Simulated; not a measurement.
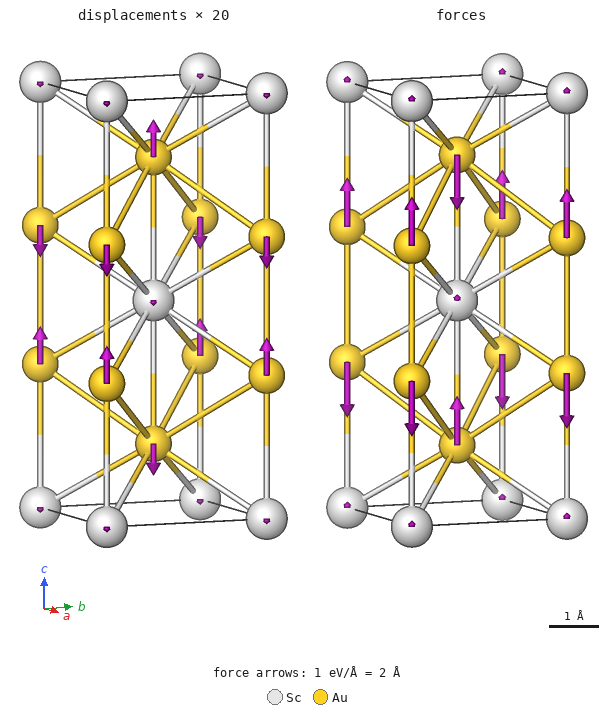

Left: a symmetric starting cell of ScAu$_{2}$, with purple arrows for the displacements applied to it (without the part that the change of the cell carries along). Right: the displaced structure with the computed forces. Besides, the cell is strained by 0.0 % along c and −3.0 % across it (volume −5.9 %). Style: ball-and-stick. Shown: the conventional cell (2 times the calculation's cell), slightly off an axis. Lengths and directions refer to the drawn axes.

All numbers below come from DFT PBEsol, scalar-relativistic, plane waves, PAW. Settings: plane-wave cutoff 420 eV; k-point mesh 16 × 16 × 16; occupations gaussian; smearing width 0.1 eV; no spin polarisation.

Describe the distortion and the response.

The Au atoms are displaced by 0.04 Å relative to the cell. No relaxation follows. The starting cell wasn't computed here and needn't be at equilibrium, so the pressure needn't be due to the change alone. Some distances before and after: Au–Sc 2.886 → 2.799 to 2.808 Å, Au–Au 2.863 → 2.791 Å, Au–Sc 2.957 → 2.985 to 3.002 Å, Au–Au 2.934 → 2.909 Å. The space group (tolerance 0.01 Å) goes from I4/mmm (No. 139) to I4mm (No. 107). The pressure is 4.7 GPa (not all of it need come from the change, since the unchanged cell can be under pressure at this level too). The principal stresses (compression positive) are 2.9 GPa along c and 5.6 GPa across it. The largest force is 0.58 eV/Å, on an Au atom. The forces point straight back along the displacements (cosine −1.00).

The PBEsol single point behind this (3 atoms in its input) took 78 s of wall time on one thread (processor not recorded). The command was `dft run input.yaml --threads 1 --pin off --max-ram 1331MiB --backend cpu --events-out ev --progress --plain --runs-dir out`. The program was a development build.
